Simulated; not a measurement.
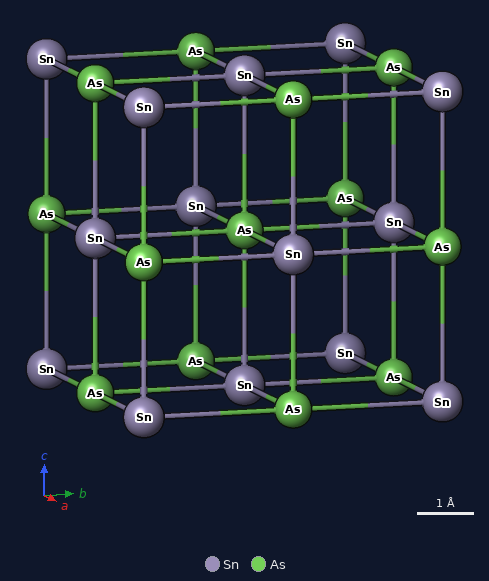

Phonons of crystalline SnAs, space group Fm-3m (No. 225), at the zone centre. The picture is a ball-and-stick view of the conventional cell (4 times the calculation's cell), seen slightly off an axis. Lengths and directions refer to the drawn axes.

Computed with DFT LDA, scalar-relativistic, plane waves, PAW. Settings: plane-wave cutoff 420 eV; k-point mesh 12 × 12 × 12; occupations fermi dirac; smearing width 0.15 eV; no spin polarisation.

The frequencies depend somewhat on the k-mesh and the smearing.

> Which optical modes does it have, at what frequencies, and is it stable there?

The calculation's cell holds 2 atoms, so there are 3 optical modes, in 1 level. The optical modes span T₁u. No level is unstable.

```tsv
level	symmetry	frequency (cm⁻¹)	activity
1	T₁u	95	infrared-active
```

The crystal is a metal, so free carriers screen the infrared response.

The displacement patterns (one member of each degenerate set):

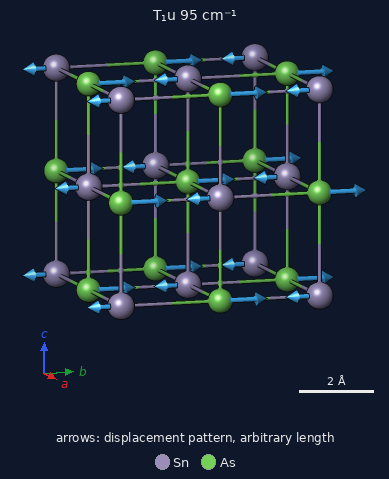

Run time: a run of the LDA phonon calculation behind this took 49 s (wall time) on one thread of AMD EPYC (Zen 3), with a peak memory of 0.72 GiB. Command: `dft run input.yaml --threads 1 --pin off --max-ram 3072MiB --backend cpu --events-out ev --progress --plain --runs-dir out`. The host was shared, so the time is rough. The program was a development build.
